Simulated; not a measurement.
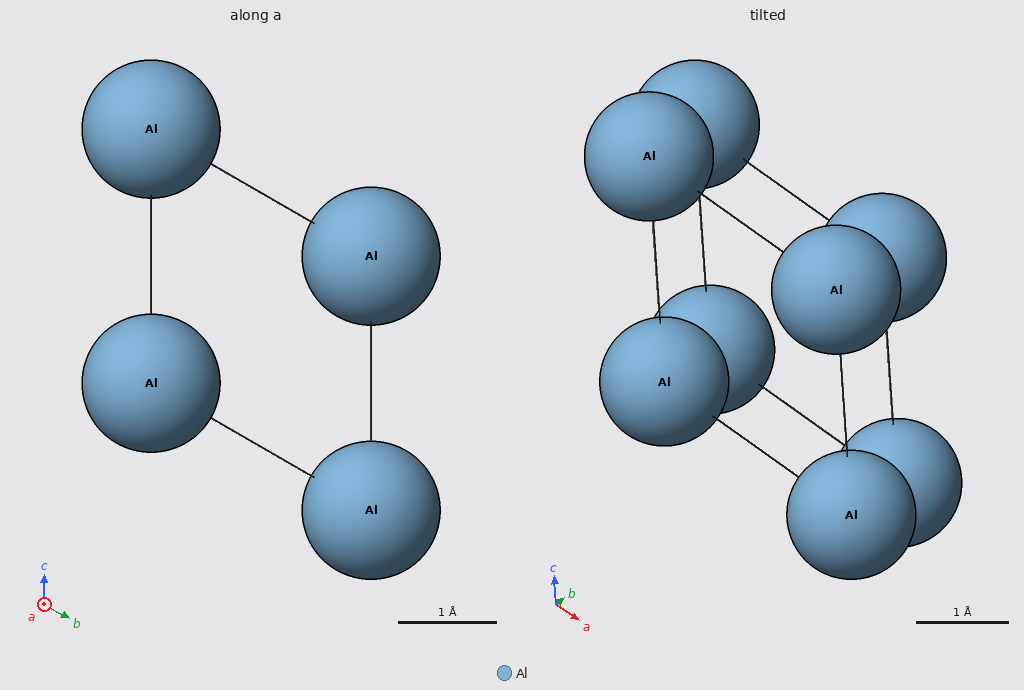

Spheres-only model, viewed along the a axis and slightly off an axis. Atoms at the boundary of the simulation cell (the box) are drawn once for each face, edge or corner they touch.

Input deck:
```yaml
crystal:
  lattice:
    - [-1.59121869, 1.59121869, 1.59121869]
    - [1.59121869, -1.59121869, 1.59121869]
    - [1.59121869, 1.59121869, -1.59121869]
  atoms:
    - { symbol: Al, position: [0.0, 0.0, 0.0] }
basis:
  ecutwfc: 500
kpoints:
  mp_grid: { grid: [20, 20, 20] }
hamiltonian:
  xc: r2scan
scf:
  occupations: { method: gaussian, width: 0.15 }
output:
  forces: true
  stress: true
  eigenvalues: true
  write_density: true
  write_potential: true
  elf: true
  volumetric_format: npy
```
Run as:
```sh
dft run input.yaml --threads 1 --pin off --max-ram 2560MiB --backend cpu --events-out ev --progress --plain --runs-dir out
```

Results below were computed with DFT r2SCAN, scalar-relativistic, plane waves, PAW; the settings were plane waves to 500 eV, a 20×20×20 sampling of the Brillouin zone, Gaussian smearing of 0.15 eV, no spin polarisation.

> What does the calculation say: metal or gapped?

No gap: in this calculation bands cross the Fermi level.

> What is the computed pressure?

The computed pressure is 0.5 GPa (compressed: it would expand).

The cell started as a structure listed in the Materials Project. Earlier steps of the study may have refined or changed the cell and positions. An electronic-structure calculation with the program was run on it.

Cost: a run of the r2SCAN single point behind this took 4.4 s of wall time on one thread of Intel Xeon Platinum 8488C (Sapphire Rapids), with a peak memory of 0.42 GiB. The host was shared, so the time is rough. The program was a development build.
